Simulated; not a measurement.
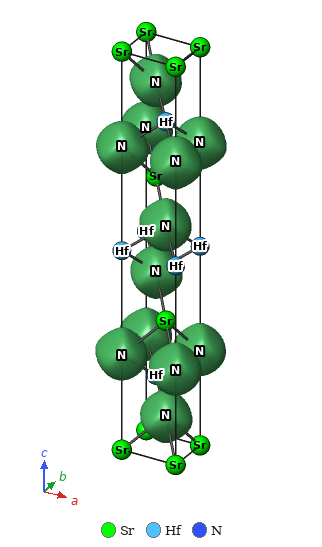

Figure 1: SrHfN2. Isosurface of the ELF at 0.6 (green), seen slightly off an axis. Core shells and regions of very low density are left out. Sticks mark near contacts.

Space group R-3m; a structure from a database of computed crystals, not necessarily the ambient phase; changed on purpose from its base cell (functional r2SCAN, strained and moved within the space group); not relaxed (largest force 1.7 eV/Å); computed pressure about −20 GPa in this cell.

Computed with DFT r2SCAN, scalar-relativistic, plane waves, PAW.

Core electrons are frozen (PAW), and the valence fields are smoothed inside the atomic spheres.

The calculation's input:

```
crystal:
  lattice:
    - [1.7735095101, 1.023936193, 6.0800869292]
    - [-1.7735095101, 1.023936193, 6.0800869292]
    - [0.0, -2.047872386, 6.0800869292]
  atoms:
    - { symbol: Sr, position: [0.0, 0.0, 0.0] }
    - { symbol: Hf, position: [0.5, 0.5, 0.5] }
    - { symbol: "N", position: [0.2374081124, 0.2374081124, 0.2374081124] }
    - { symbol: "N", position: [0.7625918876, 0.7625918876, 0.7625918876] }
basis:
  ecutwfc: 500
kpoints:
  mp_grid: { grid: [12, 12, 12] }
hamiltonian:
  xc: r2scan
scf:
  occupations: { method: gaussian, width: 0.05 }
output:
  forces: true
  stress: true
  eigenvalues: true
  write_density: true
  write_potential: true
  elf: true
  volumetric_format: npy
```

Command:

```sh
dft run input.yaml --threads 1 --pin off --max-ram 1331MiB --backend cpu --events-out ev --progress --plain --runs-dir out
```

Below, planes, directions and counts refer to the conventional cell (a = 3.55 Å, b = 3.55 Å, c = 18.24 Å, α = 90.00°, β = 90.00°, γ = 120.00°).

Question: Describe the localisation domains.

Answer: The ELF exceeds this value in six regions wrapped around N (the valence shell of each), counted in one cell of 12 atoms. Any copies at cell faces, edges or corners count once. Profiles from the grid: Hf–N (2.42 Å): the ELF peaks at about 0.85 in the valence shell of N, 0.7 Å from its nucleus, and is about 0.20 at the midpoint; no shared electron pair shows on this line. Sr–N (2.69 Å): the ELF is about 0.10 at the midpoint; an ionic contact with no shared pair.

The r2SCAN single point behind this (4 atoms in its input) took 1.9 min of wall time on one thread (processor not recorded). The program was a development build.
